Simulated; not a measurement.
System: YHSe.

```
Y H Se
1.0
     3.82521    0.00000    0.00000
    -1.91261    3.31273    0.00000
     0.00000    0.00000    3.90357
Y H Se
1 1 1
Cartesian
  0.0000 0.0000 0.0000
  0.0000 2.2085 0.0000
  1.9126 1.1042 1.9518
```

Space group P-6m2; a cell that goes back to a database of computed crystals (as listed there, or changed since), not necessarily the ambient phase; started from the database structure prototype, which need not be the ambient phase.

Method: DFT, r2SCAN+rVV10, plane waves, PAW.

Q: Predict the valence pseudo-density and electron localisation function between the atoms.

A: Y–H (2.21 Å): ρ is about 0.37 e/Å³ halfway; the ELF climbs to about 1 towards the hydrogen.
Y–Se (2.95 Å): the density is about 0.22 e/Å³ at the midpoint; the ELF is about 0.35 at the midpoint: an ionic contact with no shared pair.

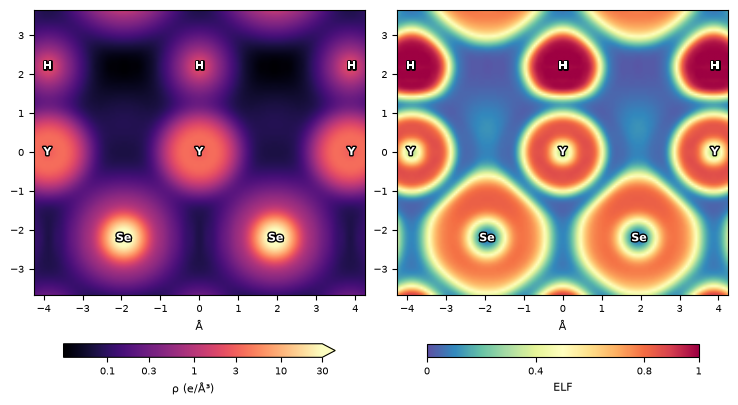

Computed valence pseudo-density and electron localisation function on the (110) plane of the conventional cell, in this order. 

Core electrons are frozen (PAW), and the valence fields are smoothed inside the atomic spheres.

Timing: the r2SCAN+rVV10 relaxation behind this (3 atoms in its input) took 48 s (wall time) on 2 threads of Arm Neoverse V1, with a peak memory of 0.58 GiB. Launch command: `dft run input.yaml --threads 2 --pin off --max-ram 2211MiB --backend cpu --events-out ev --progress --plain --runs-dir out`. The host was shared, so the time is rough. The program was a development build.
